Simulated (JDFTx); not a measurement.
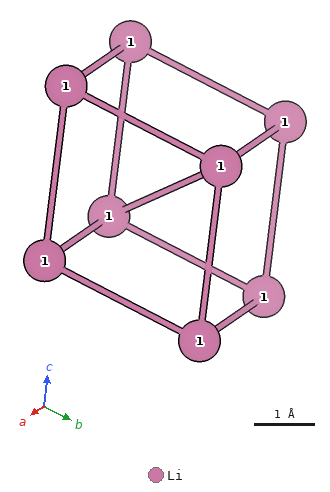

The input geometry (ball-and-stick view of the cell of the calculation, seen slightly off an axis; atoms are numbered from 1 in the order of the input). Near neighbours in the crystal (not all of them lie inside the picture): Li has 8 Li at 2.96 to 2.98 Å.

Run report: Li, geometry relaxation

Li (Fmmm, 1 atom in the cell), computed with Kohn-Sham DFT of a periodic cell, PBE, PseudoDojo-SR-PBE-0.5-standard, no spin polarisation (JDFTx 1.7.0 (patched build)).

The structure derives from an entry of the Crystallography Open Database. It belongs to a series of runs on one base structure; here: relaxed cell strained by -0.01 in Voigt component 4.

## The input
```
lattice \
   -3.2451600043     3.2451600043     3.2451600043 \
    3.2289342043    -3.2613858043     3.2613858043 \
    3.2289342043     3.2613858043    -3.2613858043
coords-type Lattice
ion Li     0.0000000000     0.0000000000     0.0000000000 1

ion-species pseudo/Li.upf
elec-cutoff 37
elec-ex-corr gga-PBE
kpoint-folding 11 11 11
elec-smearing Fermi 0.0018374661
elec-n-bands 6
electronic-SCF nIterations 100 energyDiffThreshold 1e-10
electronic-minimize nIterations 30 energyDiffThreshold 1e-7
forces-output-coords Cartesian
ionic-minimize nIterations 20 energyDiffThreshold 1e-8 knormThreshold 2e-5

dump-name run.$VAR
dump End Ecomponents EigStats BandEigs Kpoints Forces Stress
```

Run on 1 thread of Arm Neoverse V2, 24 GiB of memory available, shared host.

Command:
```bash
jdftx -c 1 -i Li.in -o Li.out
```

## Output
```
*************** JDFTx 1.7.0 (patched build) ***************

Input parsed successfully to the following command list (including defaults):
[... the input with its defaults ...]

---------- Setting up symmetries ----------

Non-trivial transmission matrix:
[   1   1   0  ]
[   0   1   0  ]
[   0   1   1  ]
with reduced lattice vectors:
[     -3.245160      3.245160      3.245160  ]
[      3.228934      3.228934      3.261386  ]
[      3.228934      3.228934     -3.261386  ]

Found 8 point-group symmetries of the bravais lattice
Found 8 space-group symmetries with basis
Applied RMS atom displacement 0 bohrs to make symmetries exact.

---------- Initializing the Grid ----------
R =
[     -3.24516      3.24516      3.24516  ]
[      3.22893     -3.26139      3.26139  ]
[      3.22893      3.26139     -3.26139  ]
unit cell volume = 136.697
G =
[ -4.42876e-18    0.97295    0.97295  ]
[   0.968086 0.00484055    0.96811  ]
[   0.968086    0.96811 0.00484055  ]
Minimum fftbox size, Smin = [  32  32  32  ]
Chosen fftbox size, S = [  32  32  32  ]

---------- Exchange Correlation functional ----------
Initalized PBE GGA exchange.
Initalized PBE GGA correlation.

---------- Setting up pseudopotentials ----------
Width of ionic core gaussian charges (only for fluid interactions / plotting) set to 0

Reading pseudopotential file 'pseudo/Li.upf':
  'Li' pseudopotential, 'PBE' functional
  Generated using ONCVPSP code by D. R. Hamann
  3 valence electrons, 2 orbitals, 4 projectors, 1001 radial grid points, with lMax = 1
    1S    l: 0   occupation:  2.0   eigenvalue: -1.905623
    2S    l: 0   occupation:  1.0   eigenvalue: -0.105624
  Core radius for overlap checks: 1.34 bohrs.

Initialized 1 species with 1 total atoms.

Folded 1 k-points by 11x11x11 to 1331 k-points.

---------- Setting up k-points, bands, fillings ----------
Reduced to 216 k-points under symmetry.
Computing the number of bands and number of electrons
Calculating initial fillings.
nElectrons:   3.000000   nBands: 6   nStates: 216

----- Setting up reduced wavefunction bases (one per k-point) -----
average nbasis = 1469.493 , ideal nbasis = 1469.447

---------- Setting up ewald sum ----------
Optimum gaussian width for ewald sums = 2.025625 bohr.
Real space sum over 2197 unit cells with max indices [  6  6  6  ]
Reciprocal space sum over 2197 terms with max indices [  6  6  6  ]

---------- Allocating electronic variables ----------
Initializing wave functions:  linear combination of atomic orbitals
Note: number of bands (6) exceeds available atomic orbitals (2)
Li pseudo-atom occupations:   s ( 2 1 )
	FillingsUpdate:  mu: +0.065478476  nElectrons: 3.000000
LCAOMinimize: Iter:   0  F: -7.1901010304629009  |grad|_K:  4.004e-05  alpha:  1.000e+00
	FillingsUpdate:  mu: +0.065488422  nElectrons: 3.000000
LCAOMinimize: Iter:   1  F: -7.1901068143863798  |grad|_K:  5.527e-07  alpha:  9.287e-01  linmin: -3.231e-02  cgtest:  3.680e-01
LCAOMinimize: Encountered beta<0, resetting CG.
	FillingsUpdate:  mu: +0.065488346  nElectrons: 3.000000
LCAOMinimize: Iter:   2  F: -7.1901068155813261  |grad|_K:  9.119e-09  alpha:  1.006e+00  linmin: -4.805e-04  cgtest:  4.372e-03
	FillingsUpdate:  mu: +0.065488343  nElectrons: 3.000000
LCAOMinimize: Iter:   3  F: -7.1901068155816485  |grad|_K:  1.166e-09  alpha:  1.059e+00  linmin:  1.650e-01  cgtest: -9.746e-01
LCAOMinimize: Converged (|Delta F|<1.000000e-06 for 2 iters).

-------- Electronic minimization -----------
Will mix electronic density at each iteration.
	FillingsUpdate:  mu: +0.065488343  nElectrons: 3.000000
	FillingsUpdate:  mu: +0.034911830  nElectrons: 3.000000
SCF: Cycle:  0   F: -7.204357444950858   dF: -1.425e-02   |Residual|: 5.655e-03   |deigs|: 2.638e-01
	FillingsUpdate:  mu: +0.035092238  nElectrons: 3.000000
SCF: Cycle:  1   F: -7.204395410165702   dF: -3.797e-05   |Residual|: 3.644e-03   |deigs|: 5.110e-03
	FillingsUpdate:  mu: +0.035563026  nElectrons: 3.000000
SCF: Cycle:  2   F: -7.204396126544414   dF: -7.164e-07   |Residual|: 2.552e-04   |deigs|: 1.775e-03
	FillingsUpdate:  mu: +0.035531602  nElectrons: 3.000000
SCF: Cycle:  3   F: -7.204396142291031   dF: -1.575e-08   |Residual|: 5.502e-05   |deigs|: 3.226e-04
	FillingsUpdate:  mu: +0.035536049  nElectrons: 3.000000
SCF: Cycle:  4   F: -7.204396145734603   dF: -3.444e-09   |Residual|: 2.113e-05   |deigs|: 3.760e-04
	FillingsUpdate:  mu: +0.035533780  nElectrons: 3.000000
SCF: Cycle:  5   F: -7.204396146053078   dF: -3.185e-10   |Residual|: 4.988e-06   |deigs|: 1.301e-04
	FillingsUpdate:  mu: +0.035533068  nElectrons: 3.000000
SCF: Cycle:  6   F: -7.204396146082816   dF: -2.974e-11   |Residual|: 2.405e-06   |deigs|: 6.182e-05
	FillingsUpdate:  mu: +0.035532919  nElectrons: 3.000000
SCF: Cycle:  7   F: -7.204396146088270   dF: -5.453e-12   |Residual|: 1.145e-06   |deigs|: 1.164e-04
SCF: Converged (|Delta E|<1.000000e-10 for 2 iters).

Setting wave functions to eigenvectors of Hamiltonian

# Stress tensor in Cartesian coordinates [Eh/a0^3]:
[  2.17986e-07            0            0  ]
[            0  6.95774e-07 -4.01643e-06  ]
[            0 -4.01643e-06  6.95774e-07  ]

# Ionic positions in lattice coordinates:
ion Li   0.000000000000000   0.000000000000000   0.000000000000000 1

# Forces in Cartesian coordinates:
force Li   0.000000000000000   0.000000000000000   0.000000000000000 1

# Energy components:
   Eewald =       -2.5232222644412077
       EH =        1.7945047264744258
     Eloc =       -5.3724784189480745
      Enl =       -4.6484820987436315
      Exc =       -1.6694923291211468
       KE =        5.2149096059157340
-------------------------------------
     Etot =       -7.2042607788639010
       TS =        0.0001353672243684
-------------------------------------
        F =       -7.2043961460882695

IonicMinimize: Iter:   0  F: -7.204396146088270  |grad|_K:  0.000e+00
IonicMinimize: Converged (|grad|_K<2.000000e-05).

#--- Lowdin population analysis ---
# oxidation-state Li +0.087

Dumping 'run.eigStats' ...
	eMin: -1.674293 at state 0 ( [ +0.000000 +0.000000 +0.000000 ] spin 0 )
	HOMO: +0.035204 at state 5 ( [ +0.000000 +0.000000 +0.454545 ] spin 0 )
	mu  : +0.035533
	LUMO: +0.036724 at state 204 ( [ +0.454545 +0.000000 +0.000000 ] spin 0 )
	eMax: +0.865072 at state 117 ( [ +0.181818 +0.272727 +0.272727 ] spin 0 )
	HOMO-LUMO gap: +0.001520
	Optical gap  : +0.130420 at state 35 ( [ +0.000000 +0.454545 -0.454545 ] spin 0 )
Done!
```

## Key numbers

- outcome: converged
- space group (tolerance 0.01 Å): Fmmm (69)
- electrons treated: 3
- free energy: −196.0416 eV
- Fermi energy: 0.967 eV
- gap on the k-point mesh: none (metallic)
- pressure: −0.02 GPa
- final volume: 20.26 Å³
- largest force (length of the vector): under 0.001 eV/Å
- wall time: 26 s
- peak memory: 0.1 GiB
